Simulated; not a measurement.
Cell and atoms:

```
H Br
1.0
     5.55500    0.00000    0.00000
     0.00000    5.64000    0.00000
     0.00000    0.00000    6.06300
H Br
4 4
Direct
  0.00000 0.00000 0.00000
  0.00000 0.50000 0.50000
  0.50000 0.00000 0.50000
  0.50000 0.50000 0.00000
  0.50000 0.00000 0.00000
  0.50000 0.50000 0.50000
  0.00000 0.00000 0.50000
  0.00000 0.50000 0.00000
```

> Give a crystallographic description of this input.

Its composition is HBr. The lattice is face-centred orthorhombic and the space group Fmmm (No. 69). One cell contains 4 H, 4 Br, 8 atoms in all.

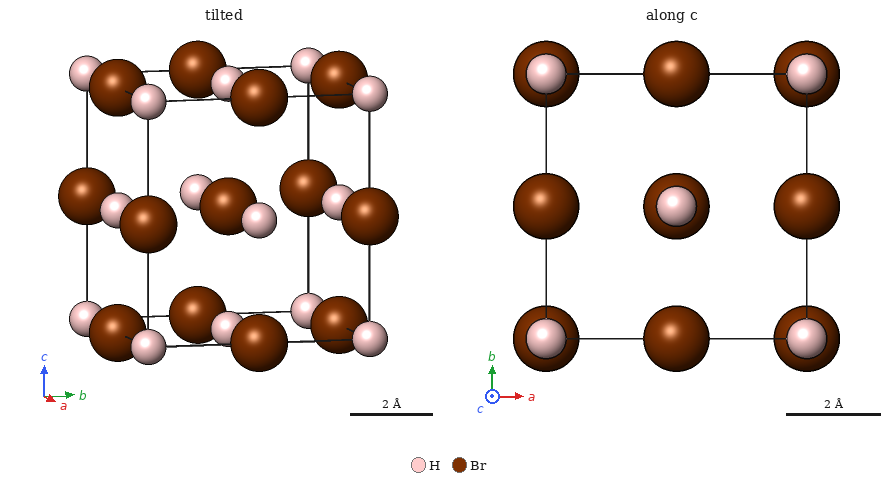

An orthographic spheres-only view of the structure, slightly off an axis and along the c axis. The outline marks the conventional unit cell. Colours: hydrogen pink, bromine brown.

Provenance: a structure as deposited in the Crystallography Open Database. Earlier steps of the study may have refined or changed the cell and positions. It was set up as input for a calculation with the program.

The run behind this (2 atoms in its input) lasted 20 min of wall time on 4 threads of Intel Xeon 6975P-C (Granite Rapids), with a peak memory of 2.3 GiB. The host was shared, so the time is rough. The program was a development build.
